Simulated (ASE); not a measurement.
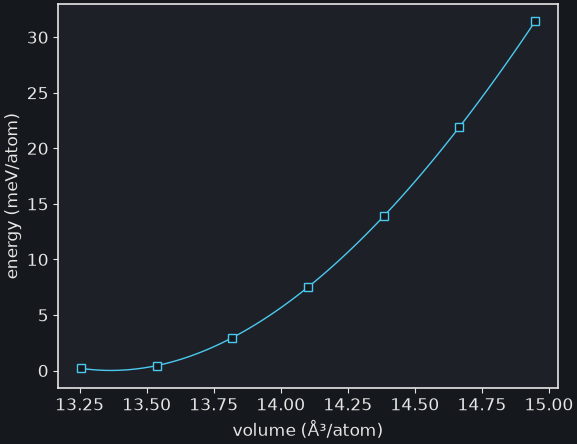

**Figure.** Energy against volume for AgNO₂, space group Imm2 (No. 44).

A third-order Birch–Murnaghan fit gives V0 = 13.37 Å³/atom, B0 = 65 GPa and B′ = 4.1. The energy rises from 0.19 meV/atom at volume 13.26 Å³/atom to 31.42 meV/atom at 14.95 Å³/atom.

Computed with ASE ASE 3.29.0: interatomic potential or force field; energies at scaled volumes of the given cell, shape and fractions fixed unless a setting frees them, counted from the fit's minimum, third-order Birch-Murnaghan fit.

method EMT; potentials EMT.

Cell as given: a = 4.398 Å, b = 4.398 Å, c = 4.398 Å, α = 132.71°, β = 90.89°, γ = 107.83°; 4 atoms.

Keep in mind: EMT parameters of HCNO are rough; the method fails on this cell; the atomic fractions, and in a volume scan the shape, are frozen while scaling, which makes layered, chain and framework solids too stiff.

The ASE run behind this needed 0.69 s of wall time on one thread of Arm Neoverse V1. The host was shared with other jobs, which can slow a run.
